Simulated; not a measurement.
# A series of single points on Si

System: Si (R3, 8 atoms in the cell).
Method: DFT LDA, scalar-relativistic, plane waves, PAW, no spin polarisation.

The 8 runs differ only in the geometry, by a shift of atoms along one path in a fixed cell. The shift s is measured from run 5: Si3 moves along the Cartesian direction (0.00, 0.00, 1.00), and Si1, Si2, Si4, Si5, Si6, Si7 and Si8 with it in fixed proportion. The structure derives from a Materials Project entry.

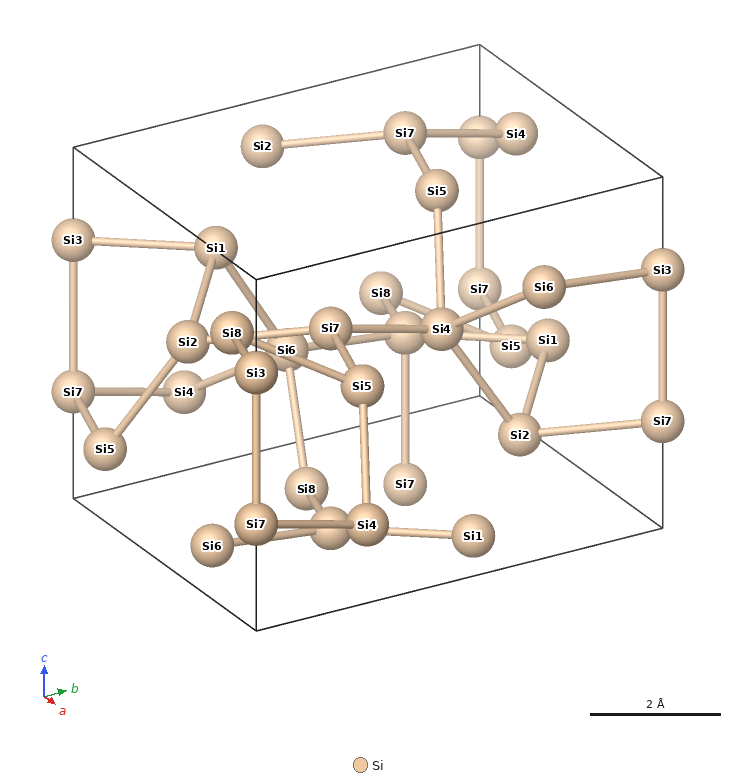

Figure 1. The structure of run 5 (ball-and-stick view of the cell 3 times as large as that of the calculation, set on its symmetry axes, seen slightly off an axis; atoms are numbered from 1 in the order of the input). An atom can appear more than once, as a periodic image.

### Input of run 5
```yaml
crystal:
  lattice:
    - [4.6594203132, 2.6901175721, 1.8589531703]
    - [-4.6594203132, 2.6901175721, 1.8589531703]
    - [0.0, -5.3802351441, 1.8589531703]
  atoms:
    - { symbol: Si, position: [0.0218913056, 0.7065562098, 0.5212731319] }
    - { symbol: Si, position: [0.9758036672, 0.2637327944, 0.4703976037] }
    - { symbol: Si, position: [0.7357363038, 0.7357363038, 0.7357363038] }
    - { symbol: Si, position: [0.2637327944, 0.4703976037, 0.9758036672] }
    - { symbol: Si, position: [0.4703976037, 0.9758036672, 0.2637327944] }
    - { symbol: Si, position: [0.7065562098, 0.5212731319, 0.0218913056] }
    - { symbol: Si, position: [0.3046089836, 0.3046089836, 0.3046089836] }
    - { symbol: Si, position: [0.5212731319, 0.0218913056, 0.7065562098] }
basis:
  ecutwfc: 420
kpoints:
  mp_grid: { grid: [12, 12, 12] }
hamiltonian:
  xc: lda
scf:
  occupations: { method: gaussian, width: 0.15 }
output:
  forces: true
  stress: true
  eigenvalues: true
```

Command:
```bash
dft run input.yaml --threads 2 --pin off --max-ram 5120MiB --backend cpu --events-out ev --progress --plain --runs-dir out
```

Run 2 differs from it as follows:
```diff
-    - { symbol: Si, position: [0.0218913056, 0.7065562098, 0.5212731319] }
-    - { symbol: Si, position: [0.9758036672, 0.2637327944, 0.4703976037] }
-    - { symbol: Si, position: [0.7357363038, 0.7357363038, 0.7357363038] }
-    - { symbol: Si, position: [0.2637327944, 0.4703976037, 0.9758036672] }
-    - { symbol: Si, position: [0.4703976037, 0.9758036672, 0.2637327944] }
-    - { symbol: Si, position: [0.7065562098, 0.5212731319, 0.0218913056] }
-    - { symbol: Si, position: [0.3046089836, 0.3046089836, 0.3046089836] }
-    - { symbol: Si, position: [0.5212731319, 0.0218913056, 0.7065562098] }
+    - { symbol: Si, position: [0.024580504, 0.7412190383, 0.530990607] }
+    - { symbol: Si, position: [0.9784928656, 0.2983956229, 0.4801150788] }
+    - { symbol: Si, position: [0.6886668018, 0.6886668018, 0.6886668018] }
+    - { symbol: Si, position: [0.2983956229, 0.4801150788, 0.9784928656] }
+    - { symbol: Si, position: [0.4801150788, 0.9784928656, 0.2983956229] }
+    - { symbol: Si, position: [0.7412190383, 0.530990607, 0.024580504] }
+    - { symbol: Si, position: [0.2575394816, 0.2575394816, 0.2575394816] }
+    - { symbol: Si, position: [0.530990607, 0.024580504, 0.7412190383] }
```

### Results, with one run withheld

| run | shift s of Si3 (Å) | free energy per atom, from the lowest run given (meV) | pressure (GPa) | force along the path (eV/Å) |
| --- | --- | --- | --- | --- |
| 1 | −0.4125 | 42.94 | −1.58 | 2.387 |
| 2 | −0.2625 | ? | ? | ? |
| 3 | −0.0750 | 0.00 | −0.04 | −0.281 |
| 4 | −0.0375 | 1.98 | −0.12 | −0.564 |
| 5 | 0.0000 | 5.29 | −0.25 | −0.852 |
| 6 | 0.0750 | 16.04 | −0.66 | −1.446 |
| 7 | 0.1125 | 23.54 | −0.93 | −1.754 |
| 8 | 0.1500 | 32.50 | −1.24 | −2.069 |

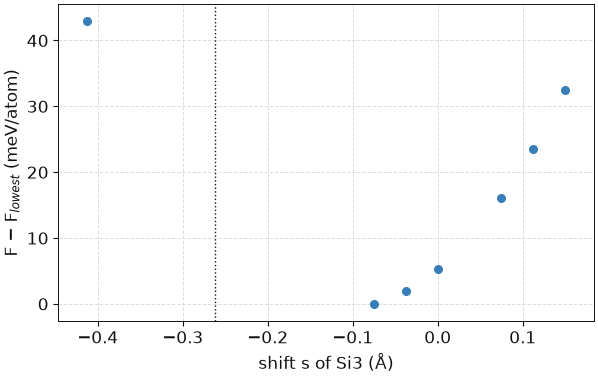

Figure 2. Free energy per atom of the runs given; the dotted line marks run 2.

What should run 2 give?

A cubic polynomial in the coordinate, fitted to the 7 runs given, misses them by at most 0.03 meV per atom. With x = s + 0.0268, it reads F = 2.7607 + 80.307 x + 490.86 x² + 32.578 x³ (meV per atom). At run 2 it gives 10.68 meV per atom, and the run itself gives 9.97. The slope of the fit gives a force −dF/ds of 1.165 eV/Å along the path (summed over the atoms that move), and the printed forces give 1.145 eV/Å. The fit has its minimum at s = −0.1093 Å. The fit misses that run by 0.71 meV per atom.

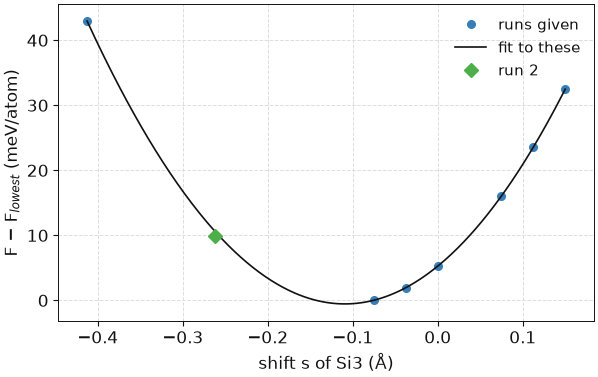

Figure 3. The fit and the withheld run.

### Output, shortened to warnings, some set-up lines, iterations and results (run 2)
```
Basis set: ecut = 420 eV, 2737 PW (Γ)
Symmetry: 3 space group operations
k-points: 294 of 1728 (time reversal used)
Initial density: superposition of atomic densities (neutral atoms: chi_scale 0, normalization atom), corrected by the library's trained network
[...]
SCF iter   1: F=—  HF=-4868.153088 eV  |F-HF|=—  |Δ(HF+E_count)|=         —  Δρ=4.24e-3  dr2=2.15e-2  ethr=1.77e-3  ⟨swp⟩=6.8  Hψ=40586  notcnv=0
SCF iter   2: F=—  HF=-4868.149481 eV  |F-HF|=—  |Δ(HF+E_count)|=   3.61e-3  Δρ=2.49e-3  dr2=7.71e-3  ethr=6.72e-5  ⟨swp⟩=1.0  Hψ=9441  notcnv=0
SCF iter   3: F=—  HF=-4868.147154 eV  |F-HF|=—  |Δ(HF+E_count)|=   2.33e-3  Δρ=2.12e-4  dr2=5.82e-5  ethr=2.41e-5  ⟨swp⟩=2.6  Hψ=11220  notcnv=0
SCF iter   4: F=—  HF=-4868.147143 eV  |F-HF|=—  |Δ(HF+E_count)|=   1.03e-5  Δρ=5.73e-5  dr2=4.74e-6  ethr=1.82e-7  ⟨swp⟩=2.0  Hψ=11150  notcnv=0
SCF iter   5: F=—  HF=-4868.147143 eV  |F-HF|=—  |Δ(HF+E_count)|=   6.03e-7  Δρ=8.79e-6  dr2=1.74e-7  ethr=1.48e-8  ⟨swp⟩=2.0  Hψ=11138  notcnv=0
SCF iter   6: F=-4868.147143 eV  HF=-4868.147143 eV  |F-HF|=4.59e-9  |Δ(HF+E_count)|=   2.37e-8  Δρ=1.54e-6  dr2=7.60e-9  ethr=3.13e-10  ⟨swp⟩=9.2  Hψ=33781  notcnv=0
SCF 1 converged in 6 iterations: F = -4868.147143 eV  dr2 = 7.60e-9
SCF converged after 6 iterations
Free energy (F): -4868.147143 eV
Harris-Foulkes:  -4868.147143 eV  (|F-HF|=4.59e-9)
Internal energy: -4868.141110 eV  (E = F + TS)
E sigma→0 (E₀):  -4868.144126 eV
Entropy (-TS):   -0.006032 eV (-0.754 meV/atom)
Fermi energy:    7.846926 eV
--- Per-component energies (eV) ---
  E_band       = 76.808273
  E_kinetic    = 326.959249
  E_local      = -135.242442  (includes V_loc(G=0)·N_el)
  E_nonlocal   = 215.873468
  E_hartree    = 35.998061
  E_xc         = -441.126537
  E_vxc        = -380.450748  (∫ρ·V_xc dr)
  E_paw        = -3888.389704  (= ΣΔE_a)
  E_vpaw       = -22.327315  (= ΣTr[D̂ρ^β])
  E_aug_tail   = 0.000047  (compensation charges beyond the density's cutoff)
  E_ewald      = -982.887897
  E_core_change = 0.674646  (= ΣΔE_core)
  E_smearing   = -0.006032  (= −TS)
  E_closure    = -0.000000  (closes the sum)
  Σ components = -4868.147143   (vs F -4868.147143, Δ=0.00e0)
--- Forces (eV/Å), atoms counted from 1 ---
  atom   1  Si     0.07099755    -0.04089350    -0.07831476
  atom   2  Si     0.19559245    -0.05191428    -0.08176015
  atom   3  Si     0.00000000     0.00000000     0.27534057
  atom   4  Si    -0.14275531    -0.14343089    -0.08176015
  atom   5  Si    -0.05283714     0.19534517    -0.08176015
  atom   6  Si    -0.07091358    -0.04103893    -0.07831476
  atom   7  Si     0.00000000     0.00000000     0.20488397
  atom   8  Si    -0.00008397     0.08193243    -0.07831476
  max |Σ_I F_I| component: 2.06e-7 eV/Å
--- Stress (GPa, compression-positive) ---
       -0.501324       0.000000       0.000000
       -0.000000      -0.501324       0.000000
        0.000000       0.000000      -0.302793
  P = ⅓ Tr σ = -0.4351 GPa (-4.351 kbar)
```

Timing: 8 timed runs behind this (LDA single point; inputs of 8 atoms) took 20 to 30 s of wall time each (median 27 s), on 2 threads of virtual AMD Turin (Zen 5). The hosts were shared, and the program was a development build.
